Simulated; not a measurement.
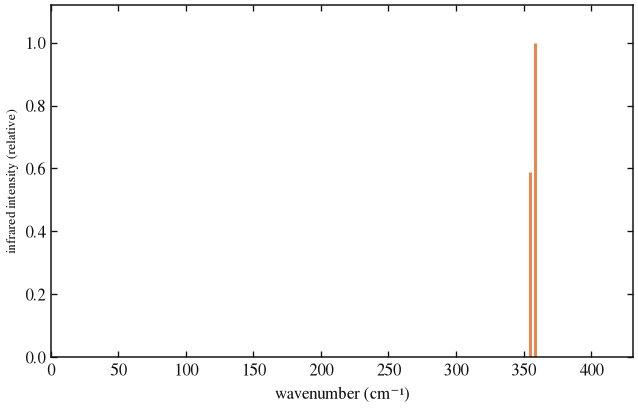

The figure shows the infrared spectrum of the zone-centre phonons. The spectrum is scaled to its strongest line. These are zero-field (TO) frequencies; inactive modes don't show.

Computed with an electronic-structure code: perturbation theory at the zone centre of a relaxed insulator, optical modes (intensities summed over a level), dielectric tensors and Born charges, a negative frequency is imaginary, spin-unpolarised plane waves. Level: PBEsol.

> For which of these solids was it computed?
A. NaF, P6_3/mmc (No. 194), 15.0 Å³/atom
B. GaP, P6_3mc (No. 186), 20.1 Å³/atom
C. Al₂O₃, R-3c (No. 167), 8.6 Å³/atom

B, GaP: strongest line at 358.3, highest clear line at 358.3 cm⁻¹. The others give: NaF, strongest line at 270.5, highest clear line at 270.5 cm⁻¹; Al₂O₃, strongest line at 556.4, highest clear line at 613.9 cm⁻¹.

For GaP, limits of the calculation: response not fully shown to be converged on the k mesh.

Run times: 3 timed runs behind this (PBEsol phonon) needed 53 s to 2.1 min of wall time each, on 2 to 4 threads of various Arm Neoverse processors. The hosts were shared, and the program was a development build.
